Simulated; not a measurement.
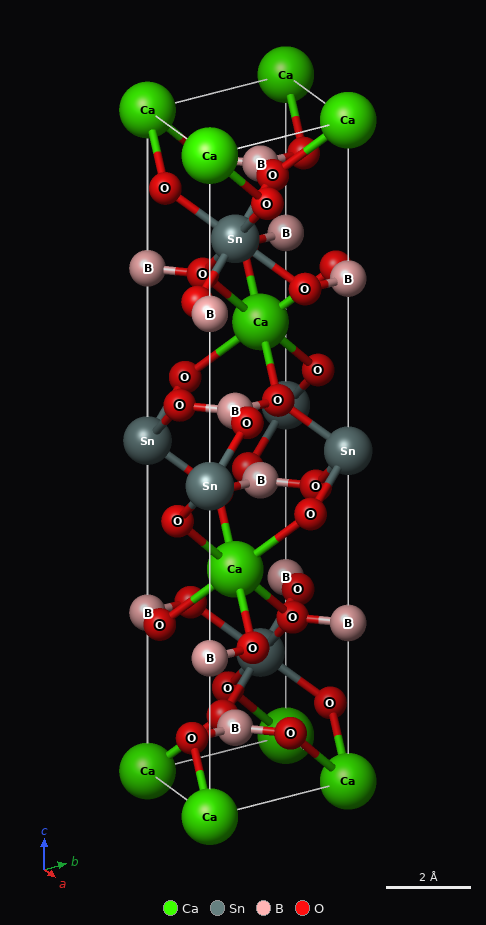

Drawn in the ball-and-stick manner and seen slightly off an axis. The parallelepiped is the conventional unit cell. Cell: a = 4.91 Å, b = 4.91 Å, c = 16.25 Å, α = 90.00°, β = 90.00°, γ = 120.00°.

What is drawn is a structure as deposited in the Crystallography Open Database, scaled to 103.2 % of the listed volume; it hasn't been relaxed. It was run through an electronic-structure code as a DFT input.

> Characterise what is shown.

It has the composition CaSnB$_{2}$O$_{6}$. Its lattice is rhombohedral (trigonal R), its space group R-3 (No. 148). The cell comprises 3 formula units: 3 Ca, 3 Sn, 6 B, 18 O. Ca is linked to six O in an octahedral arrangement at about 2.4 Å. Each Sn atom is coordinated by six O in an octahedral arrangement at about 2.1 Å. B sits among three O in a trigonal planar arrangement at about 1.4 Å. O bonds to one Sn, one B and one Ca in a distorted trigonal planar arrangement (about 2.1 Å to Sn, 1.4 Å to B, 2.4 Å to Ca). With all bonds counted the structure is a three-dimensional framework. Leaving out the bonds to Ca, what remains is SnB2O6 layers parallel to (001).

Theory: DFT, PAW plane waves, PBE. Numerical settings: 420 eV cutoff, k-points about 0.28 Å⁻¹ apart, Fermi-Dirac smearing of 0.1 eV, no spin polarisation.

> How large a gap does the method give, if there is one?

An insulator at this level, with a gap of 3.93 eV on the k-mesh.

> Give the Bader charge of each element.

Ca +1.64 e; Sn +2.53 e; B +2.34 e; O -1.48 e.

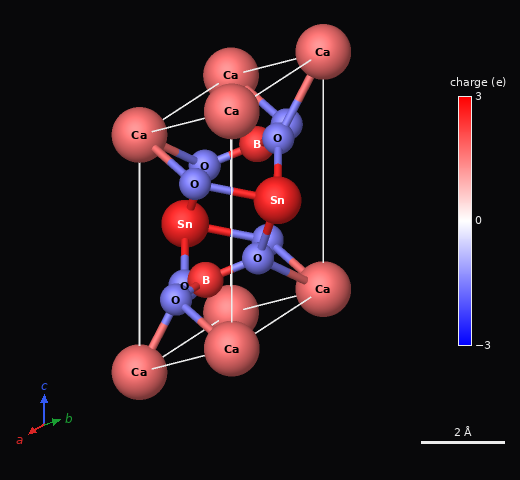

The atoms coloured by those charges. The run's cell of 10 atoms is drawn, so axes and origin can differ from the first picture.

> Can this geometry be taken as optimised?

No. The largest force is 0.48 eV/Å, on O. The pressure is 0.8 GPa, so the cell would expand. The stress isn't hydrostatic: its largest component is 2.0 GPa in size.

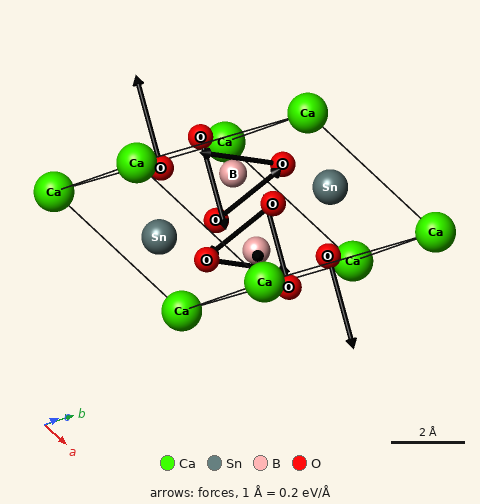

The forces as arrows. The run's cell of 10 atoms is drawn, so axes and origin can differ from the first picture.

Time and hardware: the run behind this (10 atoms in its input) took 82 s of wall time on one thread (processor not recorded). The program was a development build.
